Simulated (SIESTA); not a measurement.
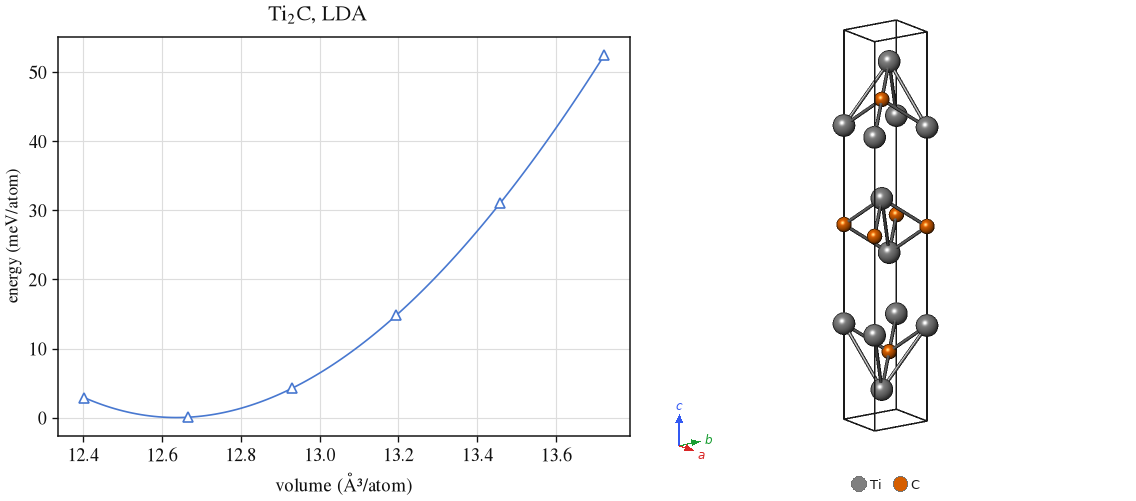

The picture above shows the energy against volume for Ti₂C, space group R-3m (No. 166). The conventional cell is drawn beside the plot.

Starting cell:
```xyz
3
Lattice="1.5407 0.8895 4.8138 -1.5407 0.8895 4.8138 0.0000 -1.7790 4.8138" Properties=species:S:1:pos:R:3 pbc="T T T"
Ti    0.0000    0.0000   10.8960
Ti    0.0000    0.0000    3.5453
C     0.0000    0.0000    7.2207
```

Computed with SIESTA 5.4.2: DFT in numerical atomic orbitals with pseudopotentials, no spin polarisation; energies at scaled volumes of the given cell, shape and fractions fixed, counted from the fit's minimum, third-order Birch-Murnaghan fit. Level: LDA.

k mesh 10×10×10; occupations Fermi–Dirac; smearing width 0.05 eV; potentials PseudoDojo 0.4 standard, converted to PSML, two zetas on semicore shells; program settings basis DZP, mesh cutoff 800 Ry.

This calculation gives: equilibrium volume 12.64 Å³/atom and bulk modulus 207 GPa.

Now the level changes from LDA to PBEsol. What happens?

The equilibrium volume rises from 12.64 to 12.93 Å³/atom (+2.3 %) and the bulk modulus falls from 207 to 197 GPa (−4.8 %).

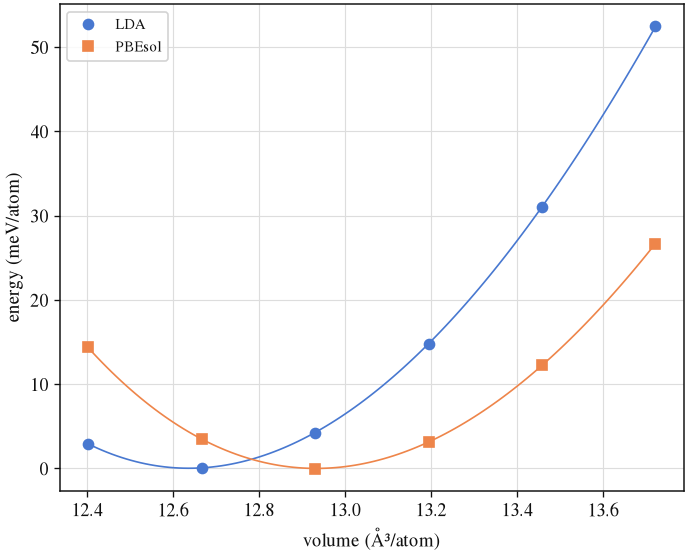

The two results together.

For both, limits of the calculation: mulliken charges of long orbitals; the atomic fractions, and in a volume scan the shape, are frozen while scaling, which makes layered, chain and framework solids too stiff.

V0 and the bulk modulus come from third-order Birch–Murnaghan fits.

Wall times with 3 atoms in the input: LDA single point (6 runs), 5 to 5.7 min each; PBEsol single point (6 runs), 4.5 to 5.8 min each; PBEsol equation of state, 32 min; LDA equation of state, 32 min. They ran on one thread of Arm Neoverse V2 or Intel Xeon 6975P-C (Granite Rapids). The times give a sense of scale, and aren't a controlled comparison. The hosts were shared with other jobs, which can slow a run.
